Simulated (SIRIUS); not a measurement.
# Energy of MgO along an even scaling of the cell

System: MgO (P-6m2, 2 atoms in the cell).
Method: Kohn-Sham DFT of a periodic cell, PBE, dojo-sr-pbe-0.4.1-standard, no spin polarisation (SIRIUS 7.10.0).

The 7 runs differ only in the geometry, by an even scaling of the cell at fixed fractional positions. The structure derives from a Materials Project entry.

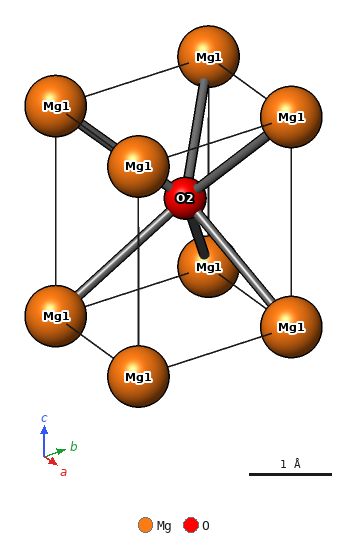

Figure 1. The structure of run 4 (ball-and-stick view of the cell of the calculation, seen slightly off an axis; atoms are numbered from 1 in the order of the input). An atom can appear more than once, as a periodic image.

## Input of run 4
```
{
  "control": {
    "processing_unit": "cpu",
    "verbosity": 2,
    "num_bands_to_print": 15,
    "print_forces": true,
    "print_stress": true
  },
  "parameters": {
    "electronic_structure_method": "pseudopotential",
    "xc_functionals": ["XC_GGA_X_PBE", "XC_GGA_C_PBE"],
    "gk_cutoff": 9.2,
    "pw_cutoff": 18.4,
    "ngridk": [10, 10, 10],
    "shiftk": [0, 0, 0],
    "smearing": "fermi_dirac",
    "smearing_width": 0.0018374661,
    "num_bands": 15,
    "num_mag_dims": 0,
    "num_dft_iter": 100,
    "energy_tol": 1e-08,
    "density_tol": 1e-06
  },
  "iterative_solver": {
    "type": "davidson",
    "min_tolerance": 1e-09,
    "tolerance_scale": [0.1, 0.25]
  },
  "mixer": {
    "type": "anderson",
    "beta": 0.7,
    "max_history": 8
  },
  "settings": {
    "tol_ne": 1e-10,
    "pseudo_grid_cutoff": 6.5
  },
  "unit_cell": {
    "lattice_vectors": [
      [5.552054855852, 0.0, 0.0],
      [-2.776027427926, 4.808220548383, 0.0],
      [0.0, 0.0, 5.063861301637]
    ],
    "atom_coordinate_units": "lattice",
    "atom_types": ["Mg", "O"],
    "atom_files": {
      "O": "O.json",
      "Mg": "Mg.json"
    },
    "atoms": {
      "Mg": [
        [0.0, 0.0, 0.0]
      ],
      "O": [
        [0.3333333333, 0.6666666667, 0.5]
      ]
    }
  }
}
```

Command:
```bash
upf_to_json O.upf
upf_to_json Mg.upf
OMP_NUM_THREADS=1 sirius.scf --input=sirius.json --output=out.json --task=0
```

Run 3 differs from it as follows:
```diff
-      [5.552054855852, 0.0, 0.0],
-      [-2.776027427926, 4.808220548383, 0.0],
-      [0.0, 0.0, 5.063861301637]
+      [5.514791620032, 0.0, 0.0],
+      [-2.757395810016, 4.775949639417, 0.0],
+      [0.0, 0.0, 5.029874631332]
```

## Results, with one run withheld

```csv
run,volume per atom (Å³),"free energy per atom, from the lowest run given (meV)",pressure (GPa),gap on the mesh (eV)
1,9.415,16.74,9.48,3.52
2,9.615,7.08,5.93,3.35
3,9.816,?,?,?
4,10.016,0.00,−0.16,3.04
5,10.216,1.80,−2.77,2.89
6,10.417,6.73,−5.13,2.75
7,10.617,14.44,−7.26,2.61
```

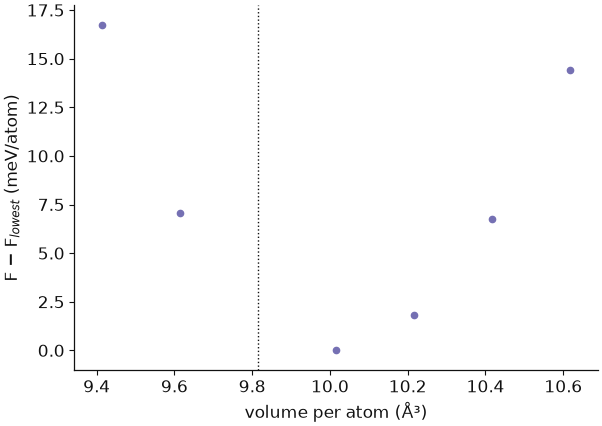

Figure 2. Free energy per atom of the runs given; the dotted line marks run 3.

What should run 3 give?

A cubic polynomial in V^(−2/3) (the Birch–Murnaghan form), fitted to the 6 runs given, misses them by under 0.01 meV per atom. With x = V^(−2/3) − 0.21495 Å⁻², it reads F = 0.02534 − 162.04 x + 2.089e+05 x² + 60443 x³ (meV per atom). At run 3 it gives 1.62 meV per atom, and the run itself gives 1.64. The slope of the fit gives a pressure −dF/dV of 2.77 GPa there, and the run prints 2.73 GPa. The fit has its minimum at 10.007 Å³ per atom, where V d²F/dV² gives 138 GPa. Cell shape and fractional positions are held, so this is the stiffness under even scaling; the relaxed bulk modulus wasn't computed. The gap on the mesh goes, without turning, from 3.52 eV in run 1 to 2.61 eV in run 7; run 3 has 3.19 eV. These are gaps of this functional on this mesh, which can miss the band edges; they aren't the measured gap.

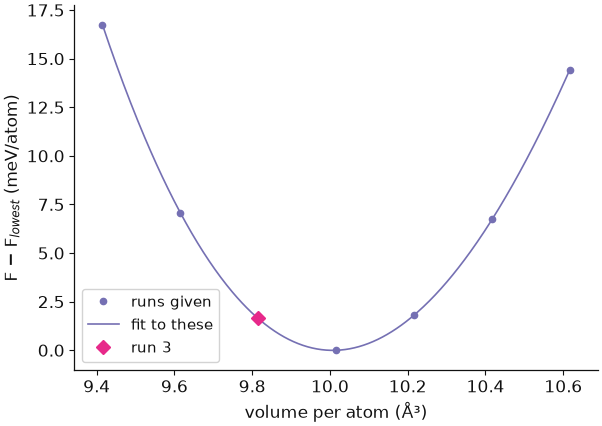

Figure 3. The fit and the withheld run.

## Some lines of the output (run 3)
```
[...]
[find] band gap (eV)                  :       3.19171290
[find] Efermi                         :       0.35093908
[find] Total energy                   :     -76.02636235 (Ha),    -152.05272471 (Ry)
[find] Free energy (E-TS)             :     -76.02636235 (Ha),    -152.05272471 (Ry)
[find] band gap (eV)                  :       3.19151705
[find] Efermi                         :       0.35094121
[find] band gap (eV)                  :       3.19162550
[find] Efermi                         :       0.35094202
[find] band gap (eV)                  :       3.19179780
[find] Efermi                         :       0.35094131
[find] band gap (eV)                  :       3.19172878
[find] Efermi                         :       0.35094122
[find] band gap (eV)                  :       3.19173238
[find] Efermi                         :       0.35094120
```

Cost: 7 timed runs behind this (PBE single point; inputs of 2 atoms) took 39 to 47 s of wall time each (median 42 s), on one thread of Arm Neoverse V1. The hosts were shared with other jobs, which can slow a run.
